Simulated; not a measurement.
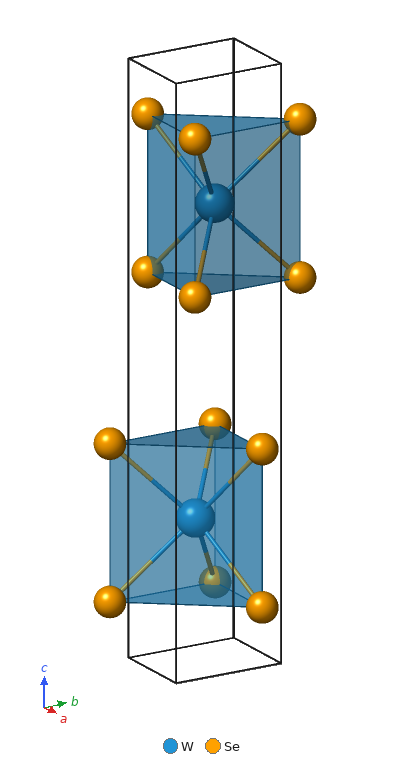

Polyhedral representation of a periodic structure, projected slightly off an axis. One unit cell is outlined, and atoms on its boundary appear in each equivalent place. A few atoms beyond the faces are included.

WSe2, a = 3.23 Å, b = 3.27 Å, c = 12.82 Å, α = 90.00°, β = 90.00°, γ = 119.53°.

Electronic-structure method: DFT PBE+D3(BJ), scalar-relativistic, plane waves, PAW. Parameters: E_cut = 420 eV, k-points on a 12×12×2 grid, Gaussian smearing of 0.02 eV, no spin polarisation.

> How large a gap does the method give, if there is one?

A semiconductor at this level, with a gap of 0.87 eV.

> Under what pressure is the structure?

The computed pressure is 1.0 GPa (compressed: it would expand). The stress isn't hydrostatic: its largest component is 3.1 GPa in size.

It goes back to a structure listed in the Materials Project. Later steps of the study changed the cell or its atoms. The program was used for an electronic-structure calculation on it.

Cost: the run behind this (6 atoms in its input, 2 SCF iterations) needed 69 s of wall time on one thread of Intel Xeon 6975P-C (Granite Rapids), with a peak memory of 0.89 GiB. The host was shared with other jobs. The program was a development build.
